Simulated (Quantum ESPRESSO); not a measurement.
Hf: fields calculation

- system: Hf (P-1, 2 atoms in the cell)
- method: Kohn-Sham DFT of a periodic cell, PW91, GBRV 1.5 PBE, no spin polarisation (Quantum ESPRESSO 7.5)

The structure derives from an entry of the Crystallography Open Database.

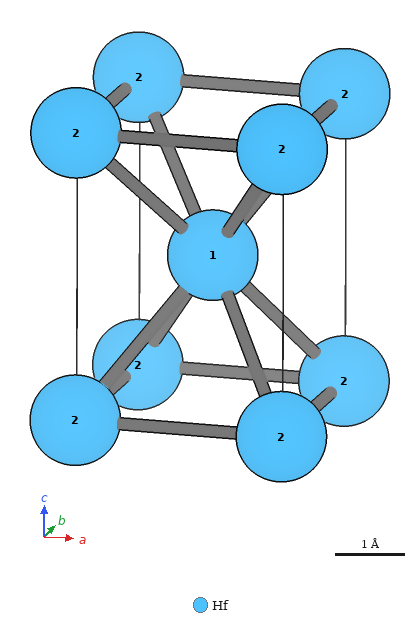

Figure 1. The structure as given in the input (ball-and-stick view of the cell of the calculation, seen slightly off an axis; atoms are numbered from 1 in the order of the input). An atom can appear more than once, as a periodic image.

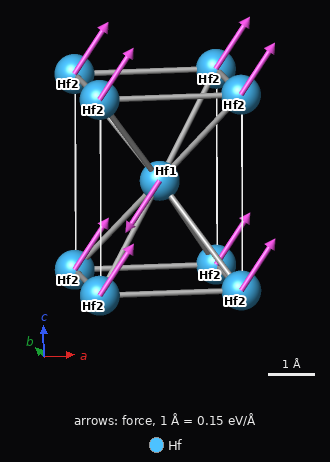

Figure 2. Forces on the atoms as pink arrows (ball-and-stick view of the cell of the calculation, seen slightly off an axis; atoms are numbered from 1 in the order of the input). The largest act on Hf1, Hf2 (0.21 eV/Å). The geometry is not a stationary point of this energy.

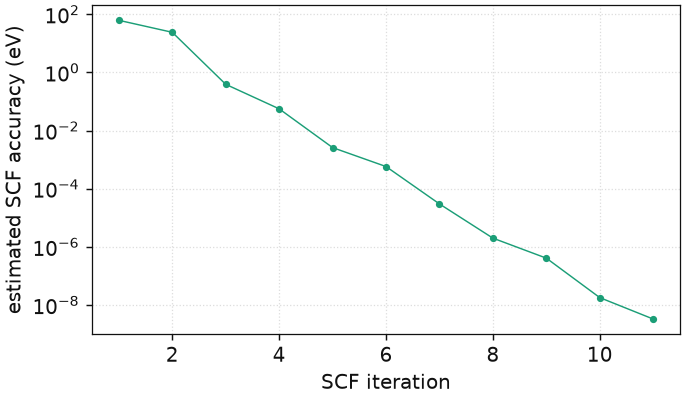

Figure 3. Convergence of the self-consistent field: estimated SCF accuracy against the iteration. The field takes 11 iterations in all.

The input that produced these results follows, with the program's output.

**The input**
```
&CONTROL
  calculation = 'scf'
  prefix = 'pwscf'
  outdir = './tmp'
  pseudo_dir = './pseudo'
  tprnfor = .true.
  tstress = .true.
  disk_io = 'low'
/
&SYSTEM
  ibrav = 0
  nat = 2
  ntyp = 1
  ecutwfc = 45
  ecutrho = 360
  nbnd = 19
  input_dft = 'pw91'
  occupations = 'smearing'
  smearing = 'mv'
  degauss = 0.00367493
/
&ELECTRONS
  conv_thr = 4d-10
  electron_maxstep = 120
  mixing_beta = 0.5
  mixing_mode = 'TF'
/
ATOMIC_SPECIES
Hf   178.4900 hf_pbe_v1.uspp.F.UPF
CELL_PARAMETERS angstrom
   0.0047565400   -2.2356324700   -2.2398724100
   0.0129471300    2.2133219800   -2.2175619100
   4.3782205400    0.0081905900   -0.0177036700
ATOMIC_POSITIONS crystal
Hf     0.5065147500    0.5005375100    0.5034263700
Hf     0.9934852500    0.9994624900    0.9965736300
K_POINTS automatic
8 9 6 0 0 0
```

**File pp_density.in**
```
&INPUTPP
  prefix = 'pwscf'
  outdir = './tmp'
  filplot = 'density.dat'
  plot_num = 0
/
&PLOT
  nfile = 1
  filepp(1) = 'density.dat'
  iflag = 3
  output_format = 6
  fileout = 'density.cube'
/
```

**File pp_potential.in**
```
&INPUTPP
  prefix = 'pwscf'
  outdir = './tmp'
  filplot = 'potential.dat'
  plot_num = 11
/
&PLOT
  nfile = 1
  filepp(1) = 'potential.dat'
  iflag = 3
  output_format = 6
  fileout = 'potential.cube'
/
```

**File pp_potential_ks.in**
```
&INPUTPP
  prefix = 'pwscf'
  outdir = './tmp'
  filplot = 'potential_ks.dat'
  plot_num = 1
/
&PLOT
  nfile = 1
  filepp(1) = 'potential_ks.dat'
  iflag = 3
  output_format = 6
  fileout = 'potential_ks.cube'
/
```

Launch command:
```bash
OMP_NUM_THREADS=1 pw.x -in pw.in > pw.out
OMP_NUM_THREADS=1 pp.x -in pp_density.in > pp_density.out
OMP_NUM_THREADS=1 pp.x -in pp_potential.in > pp_potential.out
OMP_NUM_THREADS=1 pp.x -in pp_potential_ks.in > pp_potential_ks.out
```

**The program's output**
```
This program is part of the open-source Quantum ESPRESSO suite
     for quantum simulation of materials; please cite
         "P. Giannozzi et al., J. Phys.:Condens. Matter 21 395502 (2009);
         "P. Giannozzi et al., J. Phys.:Condens. Matter 29 465901 (2017);
         "P. Giannozzi et al., J. Chem. Phys. 152 154105 (2020);
          URL
     in publications or presentations arising from this work. More details at

     IMPORTANT: XC functional enforced from input :
     Exchange-correlation= PW91
                           (   1   4   2   2   0   0   0)
     Any further DFT definition will be discarded
     Please, verify this is what you really want

     Message from routine setup:
     using ibrav=0 with symmetry is DISCOURAGED, use correct ibrav instead

     G-vector sticks info
     --------------------
     sticks:   dense  smooth     PW     G-vecs:    dense   smooth      PW
     Sum        1015     503    161                33765    11937    2079

     Using Slab Decomposition

     bravais-lattice index     =            0
     lattice parameter (alat)  =       5.9803  a.u.
     unit-cell volume          =     292.9461 (a.u.)^3
     number of atoms/cell      =            2
     number of atomic types    =            1
     number of electrons       =        24.00
     number of Kohn-Sham states=           19
     kinetic-energy cutoff     =      45.0000  Ry
     charge density cutoff     =     360.0000  Ry
     scf convergence threshold =      4.0E-10
     mixing beta               =       0.5000
     number of iterations used =            8  TF        mixing
     Exchange-correlation= PW91
                           (   1   4   2   2   0   0   0)

     celldm(1)=   5.980350  celldm(2)=   0.000000  celldm(3)=   0.000000
     celldm(4)=   0.000000  celldm(5)=   0.000000  celldm(6)=   0.000000

     crystal axes: (cart. coord. in units of alat)
               a(1) = (   0.001503  -0.706436  -0.707776 )
               a(2) = (   0.004091   0.699386  -0.700726 )
               a(3) = (   1.383471   0.002588  -0.005594 )

     reciprocal axes: (cart. coord. in units 2 pi/alat)
               b(1) = ( -0.001532 -0.707782 -0.706438 )
               b(2) = ( -0.004223  0.714914 -0.713570 )
               b(3) = (  0.722834 -0.001345  0.002878 )

     PseudoPot. # 1 for Hf read from file:
     hf_pbe_v1.uspp.F.UPF
     Pseudo is Ultrasoft + core correction, Zval = 12.0
     Generated by new atomic code, or converted to UPF format
     Using radial grid of  921 points,  8 beta functions with:
                l(1) =   0
                l(2) =   0
                l(3) =   0
                l(4) =   1
                l(5) =   1
                l(6) =   2
                l(7) =   2
                l(8) =   3
     Q(r) pseudized with  6 coefficients,  rinner =    1.200   1.200   1.200
                                                       1.200   1.200   1.200
                                                       1.200

     atomic species   valence    mass     pseudopotential
     Hf               12.00   178.49000     Hf( 1.00)

      2 Sym. Ops., with inversion, found ( 1 have fractional translation)

   Cartesian axes

     site n.     atom                  positions (alat units)
         1        Hf     tau(   1) = (   0.6992846  -0.0064483  -0.7120545  )
         2        Hf     tau(   2) = (   1.3843124  -0.0002443  -1.4090886  )

     number of k points=   218  Marzari-Vanderbilt smearing, width (Ry)=  0.0037

     Number of k-points >= 100: set verbosity='high' to print them.

     Dense  grid:    33765 G-vectors     FFT dimensions: (  40,  36,  50)

     Smooth grid:    11937 G-vectors     FFT dimensions: (  30,  30,  36)

     Initial potential from superposition of free atoms

     starting charge      20.0000, renormalised to      24.0000

     negative rho (up, down):  2.609E-01 0.000E+00
     Starting wfcs are   26 randomized atomic wfcs

     Self-consistent Calculation

     iteration #  1     ecut=    45.00 Ry     beta= 0.50
     Davidson diagonalization with overlap
     ethr =  1.00E-02,  avg # of iterations =  2.1

     negative rho (up, down):  2.029E-01 0.000E+00

     total energy              =    -319.25056259 Ry
     estimated scf accuracy    <       4.53780050 Ry

     iteration #  2     ecut=    45.00 Ry     beta= 0.50
     Davidson diagonalization with overlap
     ethr =  1.00E-02,  avg # of iterations =  1.0

     negative rho (up, down):  1.714E-01 0.000E+00

     total energy              =    -318.19459103 Ry
     estimated scf accuracy    <       1.73539316 Ry

     iteration #  3     ecut=    45.00 Ry     beta= 0.50
     Davidson diagonalization with overlap
     ethr =  7.23E-03,  avg # of iterations =  2.0

     negative rho (up, down):  2.268E-01 0.000E+00

     total energy              =    -318.52153301 Ry
     estimated scf accuracy    <       0.02894645 Ry

     iteration #  4     ecut=    45.00 Ry     beta= 0.50
     Davidson diagonalization with overlap
     ethr =  1.21E-04,  avg # of iterations =  3.1

     negative rho (up, down):  2.334E-01 0.000E+00

     total energy              =    -318.52433145 Ry
     estimated scf accuracy    <       0.00412616 Ry

     iteration #  5     ecut=    45.00 Ry     beta= 0.50
     Davidson diagonalization with overlap
     ethr =  1.72E-05,  avg # of iterations =  3.4

     negative rho (up, down):  2.257E-01 0.000E+00

     total energy              =    -318.52475980 Ry
     estimated scf accuracy    <       0.00018962 Ry

     iteration #  6     ecut=    45.00 Ry     beta= 0.50
     Davidson diagonalization with overlap
     ethr =  7.90E-07,  avg # of iterations =  3.7

     negative rho (up, down):  2.260E-01 0.000E+00

     total energy              =    -318.52479389 Ry
     estimated scf accuracy    <       0.00004268 Ry

     iteration #  7     ecut=    45.00 Ry     beta= 0.50
     Davidson diagonalization with overlap
     ethr =  1.78E-07,  avg # of iterations =  1.2

     negative rho (up, down):  2.264E-01 0.000E+00

     total energy              =    -318.52479520 Ry
     estimated scf accuracy    <       0.00000222 Ry

     iteration #  8     ecut=    45.00 Ry     beta= 0.50
     Davidson diagonalization with overlap
     ethr =  9.23E-09,  avg # of iterations =  2.6

     negative rho (up, down):  2.263E-01 0.000E+00

     total energy              =    -318.52479551 Ry
     estimated scf accuracy    <       0.00000015 Ry

     iteration #  9     ecut=    45.00 Ry     beta= 0.50
     Davidson diagonalization with overlap
     ethr =  6.06E-10,  avg # of iterations =  2.1

     negative rho (up, down):  2.263E-01 0.000E+00

     total energy              =    -318.52479553 Ry
     estimated scf accuracy    <       0.00000003 Ry

     iteration # 10     ecut=    45.00 Ry     beta= 0.50
     Davidson diagonalization with overlap
     ethr =  1.13E-10,  avg # of iterations =  2.1

     negative rho (up, down):  2.263E-01 0.000E+00

     total energy              =    -318.52479554 Ry
     estimated scf accuracy    <          1.3E-09 Ry

     iteration # 11     ecut=    45.00 Ry     beta= 0.50
     Davidson diagonalization with overlap
     ethr =  5.48E-12,  avg # of iterations =  2.2

     negative rho (up, down):  2.263E-01 0.000E+00

     End of self-consistent calculation

     Number of k-points >= 100: set verbosity='high' to print the bands.

     the Fermi energy is    15.0999 ev

!    total energy              =    -318.52479554 Ry
     estimated scf accuracy    <          2.4E-10 Ry
     smearing contrib. (-TS)   =      -0.00004360 Ry
     internal energy E=F+TS    =    -318.52475193 Ry

     The total energy is F=E-TS. E is the sum of the following terms:
     one-electron contribution =     -35.58097703 Ry
     hartree contribution      =      26.95764841 Ry
     xc contribution           =    -152.12235889 Ry
     ewald contribution        =    -157.77906442 Ry

     convergence has been achieved in  11 iterations

     negative rho (up, down):  2.263E-01 0.000E+00

     Forces acting on atoms (cartesian axes, Ry/au):

     atom    1 type  1   force =    -0.00663545    0.00305056    0.00333863
     atom    2 type  1   force =     0.00663545   -0.00305056   -0.00333863

     Total force =     0.011356     Total SCF correction =     0.000004

     Computing stress (Cartesian axis) and pressure

     negative rho (up, down):  2.263E-01 0.000E+00
          total   stress  (Ry/bohr**3)                   (kbar)     P=       36.47
   0.00030586  -0.00001077   0.00002756           44.99       -1.58        4.05
  -0.00001077   0.00022206  -0.00002011           -1.58       32.67       -2.96
   0.00002756  -0.00002011   0.00021582            4.05       -2.96       31.75

=------------------------------------------------------------------------------=
   JOB DONE.
=------------------------------------------------------------------------------=
```

**File pp_density.out**
```
This program is part of the open-source Quantum ESPRESSO suite
     for quantum simulation of materials; please cite
         "P. Giannozzi et al., J. Phys.:Condens. Matter 21 395502 (2009);
         "P. Giannozzi et al., J. Phys.:Condens. Matter 29 465901 (2017);
         "P. Giannozzi et al., J. Chem. Phys. 152 154105 (2020);
          URL
     in publications or presentations arising from this work. More details at

     ./tmp/pwscf.save/

     IMPORTANT: XC functional enforced from input :
     Exchange-correlation= PW91
                           (   1   4   2   2   0   0   0)
     Any further DFT definition will be discarded
     Please, verify this is what you really want

     G-vector sticks info
     --------------------
     sticks:   dense  smooth     PW     G-vecs:    dense   smooth      PW
     Sum        1015     503    161                33765    11937    2079

     Using Slab Decomposition

     negative rho (up, down):  2.263E-01 0.000E+00

     Calling punch_plot, plot_num =   0
     Writing data to file  density.dat
     Reading data from file  density.dat

     Writing data to be plotted to file density.cube
     Plot Type: 3D                     Output format: Gaussian cube

=------------------------------------------------------------------------------=
   JOB DONE.
=------------------------------------------------------------------------------=
```

**File pp_potential.out**
```
This program is part of the open-source Quantum ESPRESSO suite
     for quantum simulation of materials; please cite
         "P. Giannozzi et al., J. Phys.:Condens. Matter 21 395502 (2009);
         "P. Giannozzi et al., J. Phys.:Condens. Matter 29 465901 (2017);
         "P. Giannozzi et al., J. Chem. Phys. 152 154105 (2020);
          URL
     in publications or presentations arising from this work. More details at

     ./tmp/pwscf.save/

     IMPORTANT: XC functional enforced from input :
     Exchange-correlation= PW91
                           (   1   4   2   2   0   0   0)
     Any further DFT definition will be discarded
     Please, verify this is what you really want

     G-vector sticks info
     --------------------
     sticks:   dense  smooth     PW     G-vecs:    dense   smooth      PW
     Sum        1015     503    161                33765    11937    2079

     Using Slab Decomposition

     negative rho (up, down):  2.263E-01 0.000E+00

     Calling punch_plot, plot_num =  11
     Writing data to file  potential.dat
     Reading data from file  potential.dat

     Writing data to be plotted to file potential.cube
     Plot Type: 3D                     Output format: Gaussian cube

=------------------------------------------------------------------------------=
   JOB DONE.
=------------------------------------------------------------------------------=
```

**File pp_potential_ks.out**
```
This program is part of the open-source Quantum ESPRESSO suite
     for quantum simulation of materials; please cite
         "P. Giannozzi et al., J. Phys.:Condens. Matter 21 395502 (2009);
         "P. Giannozzi et al., J. Phys.:Condens. Matter 29 465901 (2017);
         "P. Giannozzi et al., J. Chem. Phys. 152 154105 (2020);
          URL
     in publications or presentations arising from this work. More details at

     ./tmp/pwscf.save/

     IMPORTANT: XC functional enforced from input :
     Exchange-correlation= PW91
                           (   1   4   2   2   0   0   0)
     Any further DFT definition will be discarded
     Please, verify this is what you really want

     G-vector sticks info
     --------------------
     sticks:   dense  smooth     PW     G-vecs:    dense   smooth      PW
     Sum        1015     503    161                33765    11937    2079

     Using Slab Decomposition

     negative rho (up, down):  2.263E-01 0.000E+00

     Calling punch_plot, plot_num =   1
     Writing data to file  potential_ks.dat
     Reading data from file  potential_ks.dat

     Writing data to be plotted to file potential_ks.cube
     Plot Type: 3D                     Output format: Gaussian cube

=------------------------------------------------------------------------------=
   JOB DONE.
=------------------------------------------------------------------------------=
```

**Summary**

| quantity | value |
| --- | --- |
| outcome | converged |
| space group (tolerance 0.01 Å) | P-1 (2) |
| electrons treated | 24 |
| free energy | −4333.7506 eV |
| gap on the k-point mesh | none (metallic) |
| pressure | 3.65 GPa |
| largest force (length of the vector) | 0.206 eV/Å |
| hardware | 1 thread of AMD EPYC (Zen 5), 16 GiB of memory available, shared host |
| wall time | 45 s |
| peak memory | 0.36 GiB |

**Remarks**

Settings noted for this run: mixing_mode set to TF. Further notes kept with the run: potentials made for another functional. Notes on the run: negative rho. Points of doubt noted for this run: potentials made for another functional. Spin–orbit coupling is left out, which matters for Hf.
